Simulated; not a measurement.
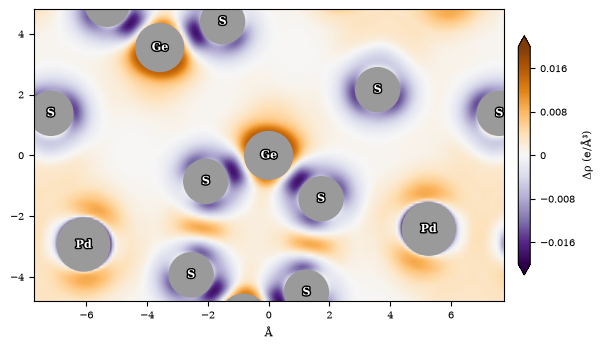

GePdS3: difference of two self-consistent densities at the same geometry, ρ(PBEsol) − ρ(r2SCAN), on the (010) plane of the conventional cell. Grey discs cover the cores, where the PAW densities can't be compared. Cores are masked to 0.8 Å (Ge), 0.9 Å (Pd) and 0.7 Å (S).

Space group C2/m. The cell comes from a database of computed structures, not from a measurement.

Both runs: unnamed code, scalar-relativistic, plane waves and PAW, cutoffs of 420 and 500 eV, same k-points and PAW files (made with PBE).

```xyz
20
Lattice="14.7606 0.0000 0.0000 0.0000 3.4715 0.0000 -2.7581 0.0000 8.9039" Properties=species:S:1:pos:R:3 pbc="T T T"
Ge    7.7925    1.7358    2.6775
Ge    0.4121    0.0000    2.6775
Ge   11.5904    0.0000    6.2264
Ge    4.2101    1.7358    6.2264
Pd   13.0570    1.7358    0.2595
Pd    5.6767    0.0000    0.2595
Pd    6.3259    0.0000    8.6443
Pd   -1.0544    1.7358    8.6443
S     8.0042    0.0000    4.0635
S     0.6239    1.7358    4.0635
S    11.3787    1.7358    4.8404
S     3.9984    0.0000    4.8404
S     9.5181    1.7358    1.2508
S     2.1378    0.0000    1.2508
S     9.8648    0.0000    7.6530
S     2.4844    1.7358    7.6530
S    13.1049    0.0000    1.8255
S     5.7246    1.7358    1.8255
S     6.2779    1.7358    7.0784
S    -1.1024    0.0000    7.0784
```

What differs between the two levels of theory?

Answer. Against r2SCAN, and outside the masked cores, the largest gain lies at the edge of the masked core of Pd, and the largest loss, 0.019 e/Å³, lies 0.9 Å from a sulfur nucleus and 1.3 Å from a germanium one. Bader charges are Ge +1.39, Pd +0.38 and S −0.71 to −0.52 e with r2SCAN and Ge +1.26, Pd +0.29 and S −0.65 to −0.45 e with PBEsol. At this volume the pressure is 0 GPa with r2SCAN and −1 GPa with PBEsol. The gap on the mesh is 1.52 eV with r2SCAN and 1.24 eV with PBEsol.

Run times: of two timed runs behind this (inputs of 10 atoms), the shorter took 2.1 min of wall time and the longer 4 min, on 2 threads of Arm Neoverse N1. Launch command: `dft run input.yaml --threads 2 --pin off --max-ram 4096MiB --backend cpu --events-out ev --progress --plain --runs-dir out`. The hosts were shared with other jobs. The program was a development build.
